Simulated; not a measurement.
```xyz
6
Lattice="3.9970 0.0000 0.0000 -1.9985 3.4615 0.0000 0.0000 0.0000 22.4263" Properties=species:S:1:pos:R:3 pbc="T T T"
Ge    0.0000    2.3077    7.5000
Ge    1.9985    1.1538    8.3300
Ge    1.9985    1.1538   10.7983
Ge    0.0000    2.3077   11.6281
Ge    0.0000    2.3077   14.0963
Ge    1.9985    1.1538   14.9263
```

Not relaxed (largest force component 0.3 eV/Å).

Theory: DFT PBEsol, scalar-relativistic, plane waves, PAW.

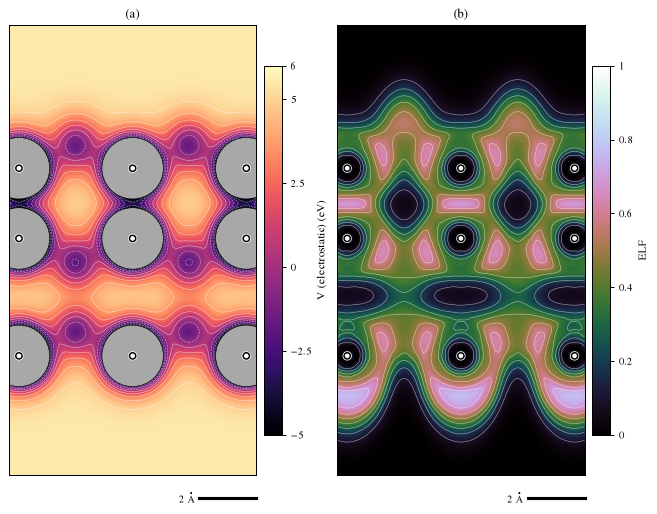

Ge (slab). (a) electrostatic potential (local pseudopotential plus Hartree) felt by an electron; (b) ELF on the (100) plane of the calculation cell, a cut from vacuum to vacuum. Circles mark the nuclei in the plane (Ge). Grey discs cover the atomic cores in the potential map.

Q: Read the bonding off the picture.

A: The section cuts through Ge sites.
Ge–Ge (2.47 Å): the ELF peaks at about 0.70 between the atoms.
Outside the cores the potential energy rises away from the atoms and is highest in the vacuum; its zero is arbitrary.

Q: Metal or insulator at this level of theory?

A: It has no gap at the Fermi level in this calculation.

The PBEsol single point behind this (6 atoms in its input) took 32 s on one thread of AMD EPYC 7R43 (Zen 3), with a peak memory of 0.54 GiB. Launch command: `dft run input.yaml --threads 1 --pin off --max-ram 2560MiB --backend cpu --events-out ev --progress --plain --runs-dir out`. The host was shared with other jobs. The program was a development build.
